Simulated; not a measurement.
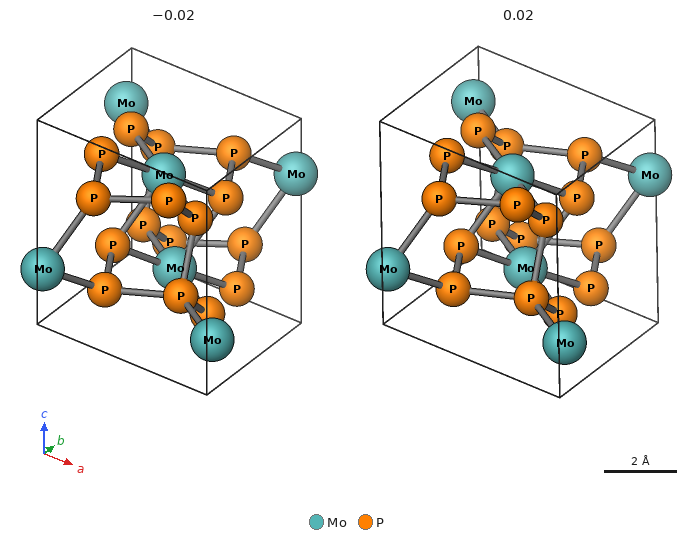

A crystal of MoP4 (set up in C2/c), under biaxial strain in the a–b plane (c and atoms relaxed), with energies (extrapolated to zero smearing) counted from the relaxed crystal, which is the row at zero. The picture shows the first and the last member. The picture is a ball-and-stick view of the conventional cell (2 times the calculation's cell), seen slightly off an axis. Lengths and directions refer to the drawn axes.

Computed with an electronic-structure code: DFT PBEsol, scalar-relativistic, plane waves, PAW. Set-up: plane-wave cutoff 420 eV; k-point mesh 8 × 8 × 8; occupations gaussian; smearing width 0.1 eV; no spin polarisation; force threshold 0.008 eV/Å.

```
strain  energy (meV/atom)  a (Å)   b (Å)  c (Å)
 −0.02              17.68  5.188  10.892  5.801
 −0.01                  ?      ?       ?      ?
   0.0               0.00  5.294  11.114  5.778
  0.01               4.02  5.347  11.226  5.768
  0.02              15.58  5.400  11.337  5.758
```

> Estimate the missing row from the others, and compare with the calculation.

A parabola through three neighbouring rows (−0.02, 0.0, 0.01) gives, with Lagrange weights, (0.3333)(17.68) + (1.0000)(0.00) + (−0.3333)(4.02) = 4.55 meV/atom. The calculation gives 4.30 meV/atom (a = 5.241 Å, b = 11.003 Å, c = 5.789 Å). The estimate is 0.25 meV/atom too high. From the first member to the last: Mo–P 2.373 → 2.483 Å, P–P 2.156 → 2.240 Å, P–P 2.182 → 2.247 Å.

The whole series:

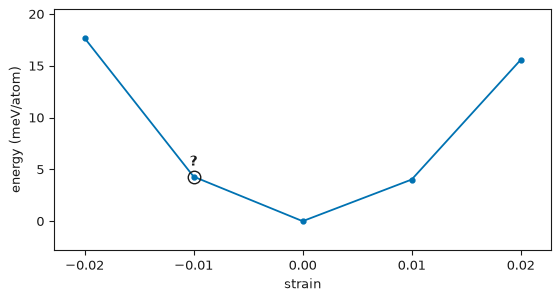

Whether another phase lies lower wasn't checked.

Wall-clock times with 10 atoms in the input, where recorded: PBEsol single point, 30 s; PBEsol cell relaxation (4 runs), 2.2 to 2.7 min each. They ran on 2 threads of Arm Neoverse V2. Launch command: `dft run input.yaml --threads 2 --pin off --max-ram 5120MiB --backend cpu --events-out ev --progress --plain --runs-dir out`. This isn't a like-for-like benchmark. The hosts were shared, and the program was a development build.
